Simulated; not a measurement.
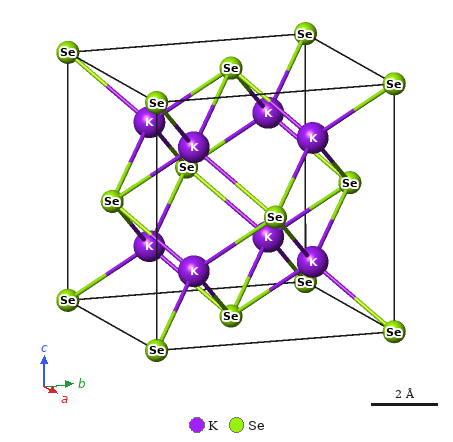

An orthographic ball-and-stick view of the structure, slightly off an axis. The edges of the conventional unit cell are marked. Cell: a = 7.74 Å, b = 7.74 Å, c = 7.74 Å, α = 90.00°, β = 90.00°, γ = 90.00°.

Starting structure: a structure as deposited in the Crystallography Open Database. Earlier steps of the study may have refined or changed the cell and positions. It was run through an electronic-structure code as a DFT input.

**What is this?**

Composition: K2Se. The atoms follow space group Fm-3m (No. 225); the Bravais lattice is face-centred cubic. Structure type: antifluorite. Counting shared atoms by their share gives 8 K, 4 Se, or 12 atoms. Each K has four Se in a tetrahedral arrangement at about 3.4 Å. Each Se atom is coordinated by eight K in a cubic arrangement at about 3.4 Å. The bonds build a three-dimensional framework.

Run with an electronic-structure code, DFT r2SCAN, scalar-relativistic, plane waves, PAW and these settings: a cutoff energy of 500 eV, k-points about 0.23 Å⁻¹ apart, Gaussian smearing of 0.02 eV, no spin polarisation.

**Is the electronic structure metallic or gapped?**

A semiconductor at this level, with a gap of 2.49 eV, indirect.

**How charged are the atoms, by the Bader scheme?**

K +0.78 e; Se -1.56 e.

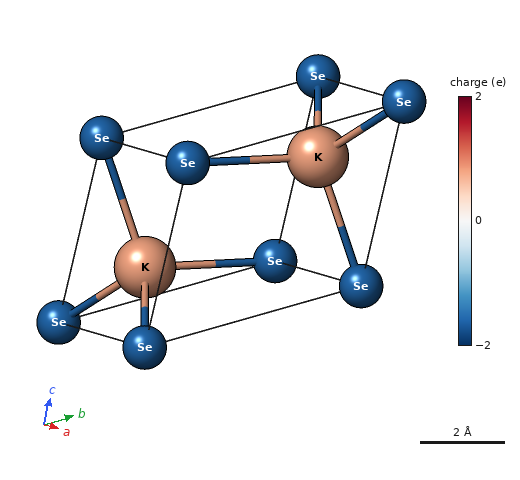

The atoms coloured by those charges. The run's cell of 3 atoms is drawn, so axes and origin can differ from the first picture.

**Does this geometry sit at a stationary point of the energy?**

Nearly. All forces vanish to within 0.01 eV/Å. The pressure is -0.4 GPa, so the cell would contract.

The r2SCAN single point behind this (3 atoms in its input) took 28 s of wall time on one thread (processor not recorded). The program was a development build.
